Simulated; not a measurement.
AlP: several calculations on one system

**1. Relaxation**

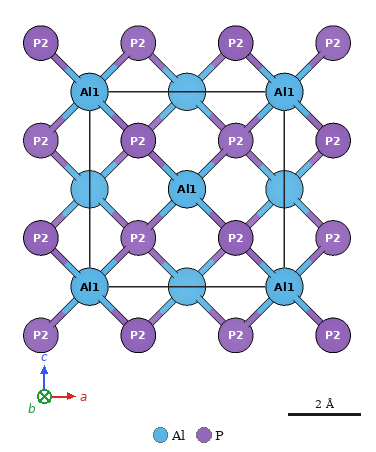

Starting structure of crystalline AlP (set up in F-43m). The picture is a ball-and-stick view of the conventional cell (4 times the calculation's cell), seen along the b axis. Lengths and directions refer to the drawn axes.

Computed with DFT PBE, scalar-relativistic, plane waves, PAW.

The input:
```yaml
crystal:
  lattice:
    - [0.0, 2.7255, 2.7255]
    - [2.7255, 0.0, 2.7255]
    - [2.7255, 2.7255, 0.0]
  atoms:
    - { symbol: Al, position: [0.0, 0.0, 0.0] }
    - { symbol: P, position: [0.75, 0.75, 0.75] }
basis:
  ecutwfc: 420
kpoints:
  mp_grid: { grid: [8, 8, 8] }
hamiltonian:
  xc: pbe
scf:
  occupations: { method: gaussian, width: 0.02 }
output:
  forces: true
  stress: true
  eigenvalues: true
  write_density: true
  write_potential: true
  elf: true
  volumetric_format: npy
relax:
  adjacent_minimum: "off"
  f_tol: 0.005
  max_steps: 80
  cell: { stress_tol: 0.05 }
```

Launched with:
```bash
dft run input.yaml --threads 1 --pin off --max-ram 2560MiB --backend cpu --events-out ev --progress --plain --runs-dir out
```

**Predict the outcome.**

The atoms keep their places relative to the cell (all moves are under 0.005 Å). Cell: a = b = c 5.451 → 5.507 Å (+1.0 %). Volume +3.1 %. Near-neighbour distances that change, for instance: Al1–P2 2.360 → 2.385 Å. The space group stays F-43m (No. 216). After 2 accepted moves (3 points after the start) the energy has fallen by 5.3 meV per atom. All forces vanish by symmetry, so only the cell relaxes. Pressure: 2.74 GPa at the start and 0.04 GPa at the end. At 1 point the geometry stayed and the basis and grid were re-selected for the new cell (energy shift of 0.1 meV per atom at most each time). Cost: 3.6 s on 1 thread of Intel(R) Xeon(R) 6975P-C (Granite Rapids), with other jobs on the host, peak memory 0.36 GiB.

Step by step:

| step | E − E(0), meV/atom | pressure, GPa | volume, Å³/atom | note |
| --- | --- | --- | --- | --- |
| 0 | 0.00 | 2.74 | 20.246 |  |
| 1 | -4.85 | 0.69 | 20.713 |  |
| 2 | -5.18 | 0.03 | 20.874 |  |
| 3 | -5.33 | 0.04 | 20.874 | same geometry, new basis |

After the run, drawn alike:

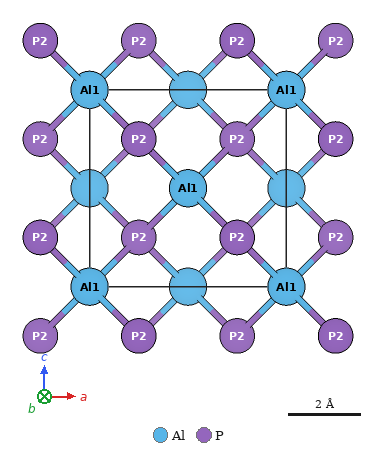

**2. Relaxation**

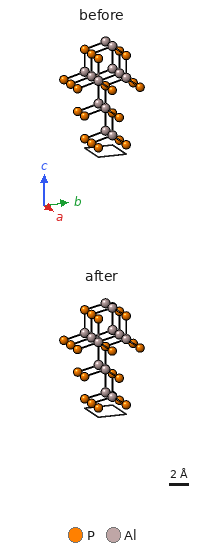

The structure of a slab of composition AlP (cut from the F-43m phase) before (top) and after (bottom) a relaxation, at one scale.

A ball-and-stick model of the 2 × 1 repeat of the cell, outlined in the plane, without the vacuum, seen slightly off an axis.

Case: (1 1 1) slab, atoms relaxed. The slab is the (1 1 1) face of AlP.

All numbers below come from an electronic-structure code, DFT PBE, scalar-relativistic, plane waves, PAW. (plane-wave cutoff 420 eV; k-point mesh 9 × 9 × 1; occupations gaussian; smearing width 0.05 eV; no spin polarisation; dipole correction; atoms relaxed in a fixed cell; force threshold 0.02 eV/Å; at most 60 steps)

Question: Describe what moved and what it gained.

Answer: The largest move relative to the layer's centre is that of a P atom, 0.094 Å along the normal (+c). By element the largest moves are P 0.094 Å, Al 0.084 Å. The cell doesn't change. Near-neighbour distances that change, for instance: Al–P 2.385 → 2.489 Å, Al–P 2.385 → 2.459 Å, Al–P 2.385 → 2.335 Å, Al–P 2.385 → 2.360 Å. Bond angles that change, for instance: P–Al–P 109.5° → 105.7°, P–Al–P 109.5° → 113.0°, Al–P–Al 109.5° → 113.0°. The energy falls by 0.116 eV per cell of the calculation in 4 geometry steps. The largest force component goes from 0.77 to 0.005 eV/Å. The run took 32 s on 1 thread of Intel(R) Xeon(R) 6975P-C (Granite Rapids), on a shared host, peak memory 0.53 GiB.

**3. A change**

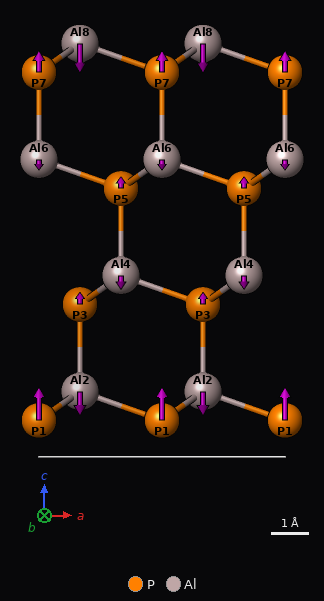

A (1 1 1) slab of AlP as cut from the relaxed bulk. The purple arrows show how the atoms are displaced, magnified 10 times. The picture is a ball-and-stick view of the 2 × 1 repeat of the cell, outlined in the plane, without the vacuum, seen along the b axis.

Level of theory: DFT PBE, scalar-relativistic, plane waves, PAW. Set-up: plane-wave cutoff 420 eV; occupations gaussian; no spin polarisation. The k-mesh is chosen for each cell (8×8×8, 9×9×1). Smearing widths differ between the runs.

Q: Describe the change and its computed effect.

A: The atoms of the slab are relaxed at the bulk's in-plane cell. The surface energy (mean of the two faces) falls from 1.77 to 1.70 J/m². The top spacing, between the Al and P planes, goes from 0.79 to 0.65 Å (−18.3 %), the bottom one (P to Al) from 0.79 to 0.63 Å (−20.5 %). The cell stays as it was. P1 moves most relative to the layer's centre: 0.094 Å along the normal (+c). Largest moves by element: P 0.094 Å, Al 0.084 Å. Among the bonded contacts that change: Al–P 2.385 → 2.335 to 2.489 Å.
